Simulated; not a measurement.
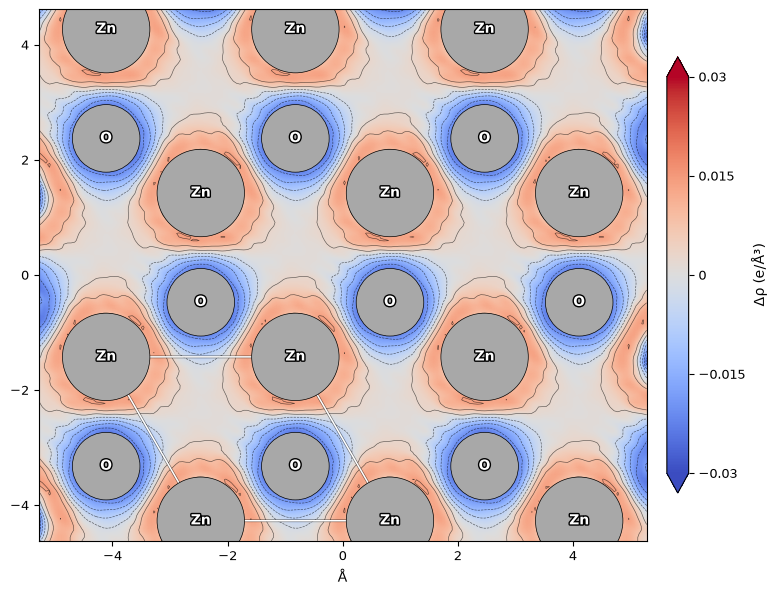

ZnO. Difference of the valence pseudo-densities of two functionals at the same geometry, on the (001) plane of the calculation cell: PBE less r2SCAN.

Both computed with an electronic-structure code (plane waves, PAW), on the same k-point mesh. Grey discs cover the atomic cores.

> What does the difference map show?

Against r2SCAN, PBE gives more density around Zn (+0.010 e/Å³ on average at 1.0 Å from the nucleus), less density around O (−0.013 e/Å³ on average at 0.7 Å from the nucleus) and a change of +0.006 e/Å³ at the midpoint of Zn–O.

Timing: of two timed runs behind this (inputs of 4 atoms), the shorter needed 7.3 s of wall time and the longer 17 s, on one thread of Intel Xeon at 2.3 GHz. The hosts were shared with other jobs. The program was a development build.
